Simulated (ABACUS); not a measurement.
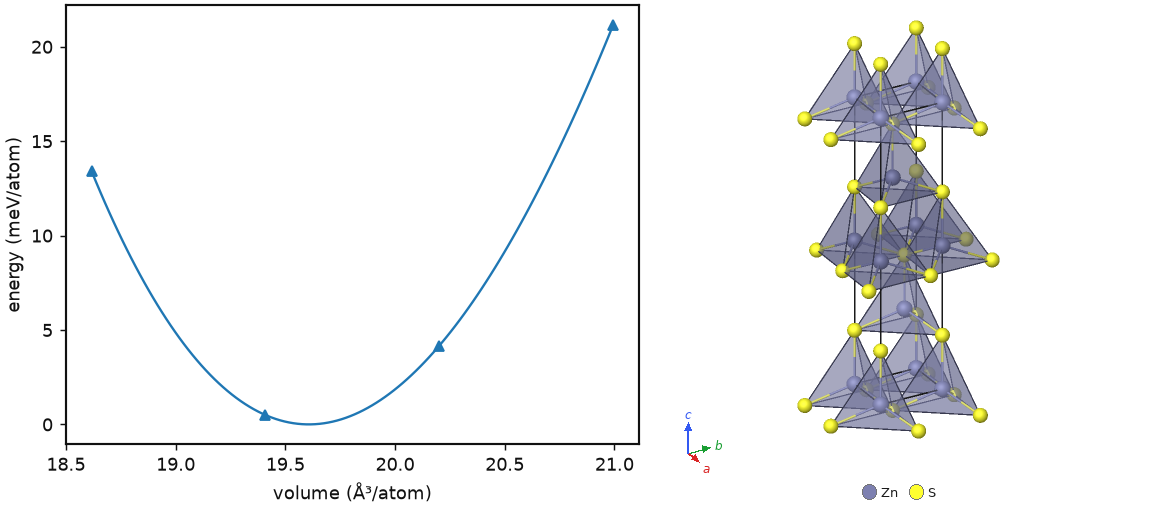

The picture above shows the energy against volume for ZnS, space group P6_3mc (No. 186). The conventional cell is drawn beside the plot.

Structure:
```
CELL_PARAMETERS angstrom
3.82270 0.00000 0.00000
-1.91135 3.31056 0.00000
0.00000 0.00000 12.52000
ATOMIC_POSITIONS crystal
Zn 0.66667 0.33333 0.75000
Zn 0.33333 0.66667 0.25000
Zn 0.00000 0.00000 0.50000
Zn 0.00000 0.00000 0.00000
S 0.66667 0.33333 0.93750
S 0.33333 0.66667 0.43750
S 0.00000 0.00000 0.68750
S 0.00000 0.00000 0.18750
```

Calculation (ABACUS 3.10.1): DFT in plane waves or numerical atomic orbitals with pseudopotentials, no spin polarisation; energies at scaled volumes of the given cell, shape and fractions fixed, counted from the fit's minimum, third-order Birch-Murnaghan fit. Level: PBEsol.

```tsv
setting	value
k mesh	6×6×2
occupations	Fermi–Dirac
smearing width	0.05 eV
potentials	SG15 ONCV 1.2 PBE
wave cutoff	1361 eV
density cutoff	5442 eV
program settings	basis DZP
```

This calculation gives: equilibrium volume 19.61 Å³/atom and bulk modulus 78.2 GPa.

Now the level changes from PBEsol to PBE. How do these quantities change?

The equilibrium volume rises from 19.61 to 20.53 Å³/atom (+4.7 %) and the bulk modulus falls from 78.2 to 69.3 GPa (−11 %).

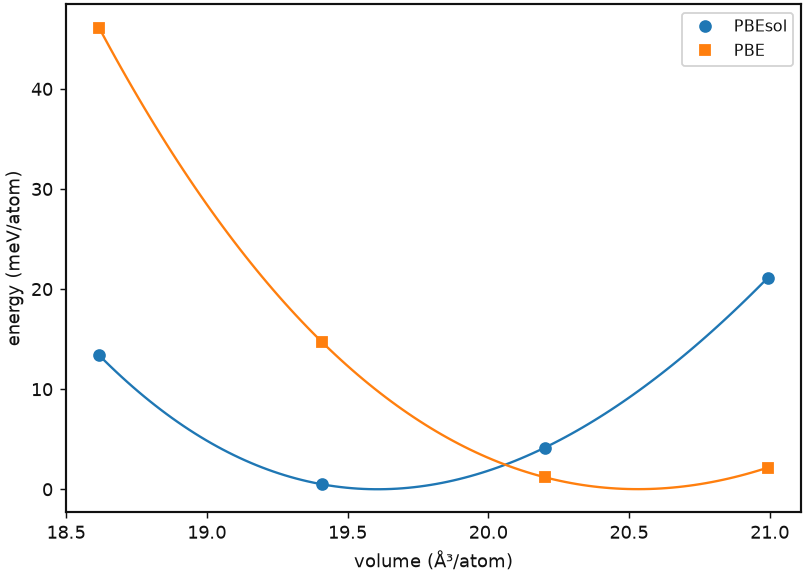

The two results together.

For both, limits of the calculation: home made orbitals; the atomic fractions, and in a volume scan the shape, are frozen while scaling, which makes layered, chain and framework solids too stiff.

V0 and the bulk modulus come from third-order Birch–Murnaghan fits.

Wall times with 8 atoms in the input, where recorded: PBEsol equation of state (4 runs), 16 to 18 s each; PBE equation of state (4 runs), 17 to 19 s each. They ran on 4 MPI ranks of Intel Xeon Platinum 8259CL (Skylake/Cascade Lake). Each time covers all that its run computed. The hosts were shared, so the times are rough.
